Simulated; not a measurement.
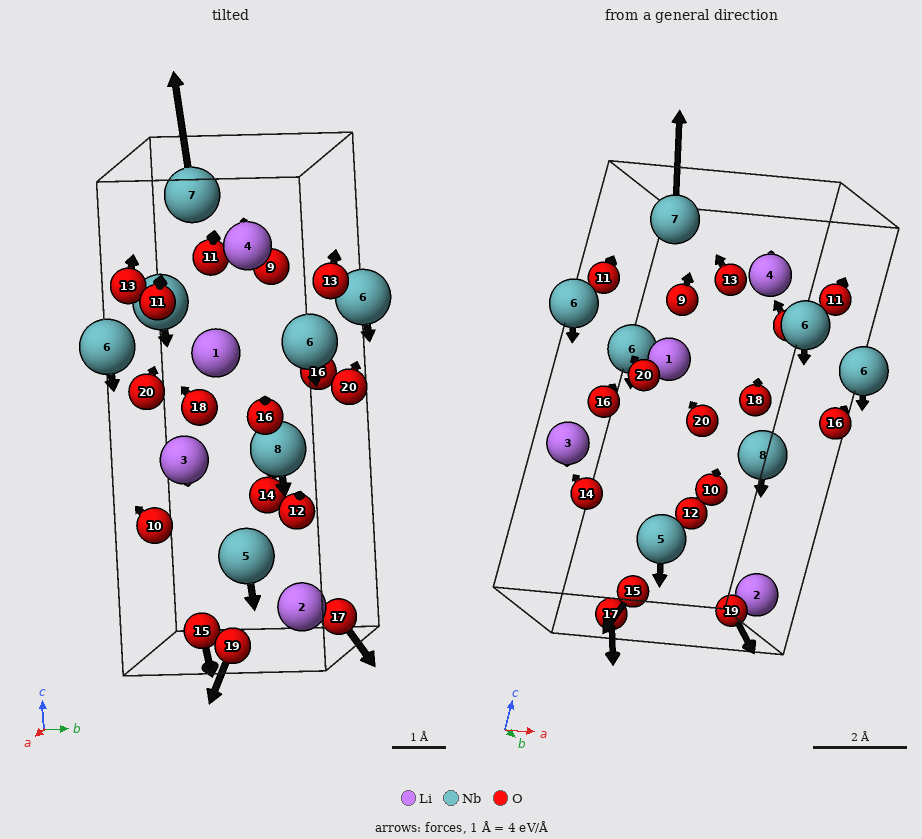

An orthographic spheres-only view of the structure, slightly off an axis and from a general direction. The parallelepiped is the simulation cell. The arrows are the computed forces on the atoms.

System: LiNbO3. Run with DFT PBE, scalar-relativistic, plane waves, PAW and these settings: a basis cut at 420 eV, a 5×5×3 k-point mesh, Gaussian smearing of 0.05 eV, no spin polarisation.

Question: Are the forces small enough to call this converged?

Answer: No. The atoms still feel forces of up to about 7.6 eV/Å, far above a usual threshold of 0.01 to 0.03 eV/Å.

Question: Which atom carries the strongest force?

Answer: Nb7, about 7.6 eV/Å.

The cell started as a measured structure from the Crystallography Open Database. The crystal was then opened or pressed together across a cut. It went into a calculation with the program.

Run time: the PBE single point behind this (20 atoms in its input) took 17 s of wall time on 2 threads of Intel Xeon 6975P-C (Granite Rapids), with a peak memory of 0.9 GiB. The host was shared with other jobs. The program was a development build.
